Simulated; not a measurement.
The compound is AlGaN₂ (space group P3m1, No. 156), taken as the input geometry of an electronic-structure calculation (not necessarily at equilibrium).

```cif
data_structure
_symmetry_space_group_name_H-M 'P3m1'
_symmetry_Int_Tables_number 156
_cell_length_a 3.1453
_cell_length_b 3.1453
_cell_length_c 5.0969
_cell_angle_alpha 90.000
_cell_angle_beta 90.000
_cell_angle_gamma 120.000
_cell_volume 43.67
loop_
_atom_site_label
_atom_site_type_symbol
_atom_site_symmetry_multiplicity
_atom_site_Wyckoff_symbol
_atom_site_fract_x
_atom_site_fract_y
_atom_site_fract_z
_atom_site_occupancy
Al1 Al 1 a 0.00000 0.00000 0.99926 1
Ga1 Ga 1 c 0.66667 0.33333 0.49717 1
N1 N 1 c 0.66667 0.33333 0.11180 1
N2 N 1 a 0.00000 0.00000 0.62816 1
```

Describe the stacking along c, with columns A (0, 0), B (1/3, 2/3), C (2/3, 1/3) of the hexagonal mesh.

Al(A) – N(C) – Ga(C) – N(A) (four layers in 5.10 Å).

N layers alone: CA, the hexagonal close-packed type.

Ga: one tetrahedral site; Al: one tetrahedral site in each hexagonal cell.

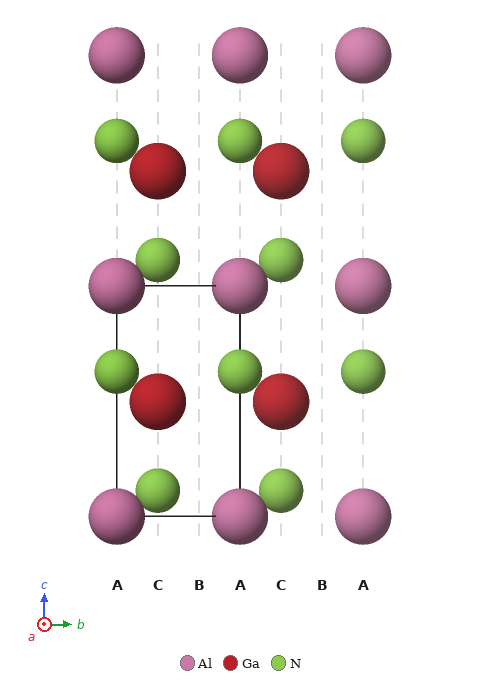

Projection along an edge of the hexagonal mesh, stacking direction c upwards. The dashed lines mark the three columns A (0, 0), B (1/3, 2/3) and C (2/3, 1/3). The sequence starts with the first layer at or above the cell's origin.

A run of the LDA single point behind this (4 atoms in its input) needed 6.3 s of wall time on one thread of Intel Xeon Platinum 8488C (Sapphire Rapids), with a peak memory of 0.44 GiB. The command was `dft run input.yaml --threads 1 --pin off --max-ram 2560MiB --backend cpu --events-out ev --progress --plain --runs-dir out`. The host was shared, and the program was a development build.
